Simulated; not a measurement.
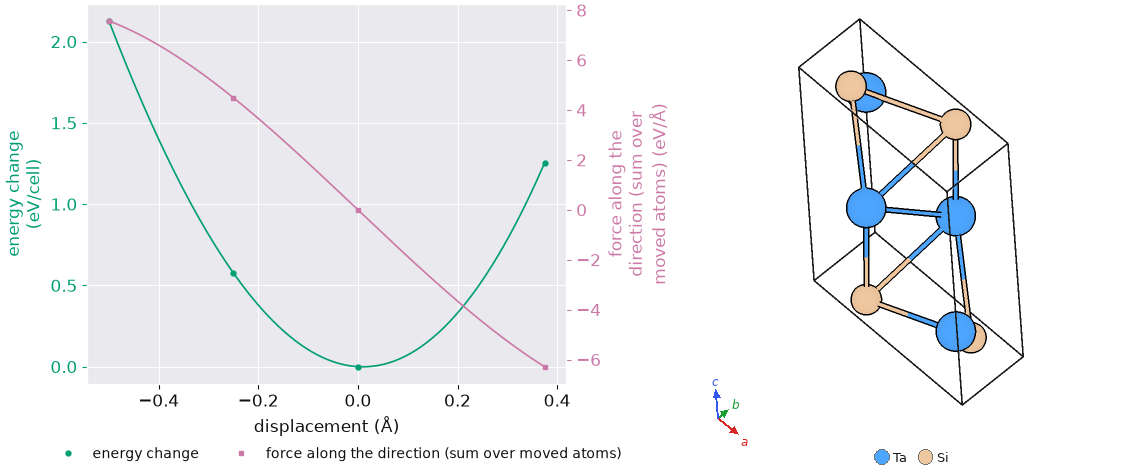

Figure. Energy change and force along the direction (sum over moved atoms) against displacement for Ta₂Si, space group I4/mcm (No. 140). The cell is drawn beside the plot.

The energy rises on both sides of the starting structure, which is therefore the lowest of these points. The energy change is 2.13 eV/cell at displacement −0.500 Å and 1.25 eV/cell at 0.375 Å; the lowest computed point is at displacement 0.000 Å (0.00 eV/cell). The force along the direction (sum over moved atoms) falls from 7.6 eV/Å at displacement −0.500 Å to −6.3 eV/Å at 0.375 Å, and changes sign near 0.00 Å.

Computed with an electronic-structure code: all atoms of one element of a crystal moved along a line, all else fixed, by plane-wave density functional theory with PAW datasets, free energies less that of the undisturbed cell; scalar-relativistic. Level: r2SCAN, no spin polarisation.

- wave cutoff: 500 eV
- k mesh: 12×12×12
- occupations: Gaussian
- smearing width: 0.15 eV
- k shift: (0, 0, 0) (mesh steps)
- start: relaxed
- moved element: Ta
- direction: (0, 0, 1) (Cartesian unit vector)

The given structure:
```
CELL_PARAMETERS angstrom
-3.08411 3.08411 2.52470
3.08411 -3.08411 2.52470
3.08411 3.08411 -2.52470
ATOMIC_POSITIONS crystal
Ta 0.66358 0.83642 0.50000
Ta 0.83642 0.33642 0.17283
Ta 0.33642 0.16358 0.50000
Ta 0.16358 0.66358 0.82717
Si 0.25000 0.25000 0.00000
Si 0.75000 0.75000 0.00000
```

Timing: 4 of the runs behind this (r2SCAN single point; inputs of 6 atoms) needed 87 s to 2 min of wall time each, on one thread of Arm Neoverse V1. Launch command: `dft run input.yaml --threads 1 --pin off --max-ram 2560MiB --backend cpu --events-out ev --progress --plain --runs-dir out`. The hosts were shared, so the times are rough. The program was a development build.
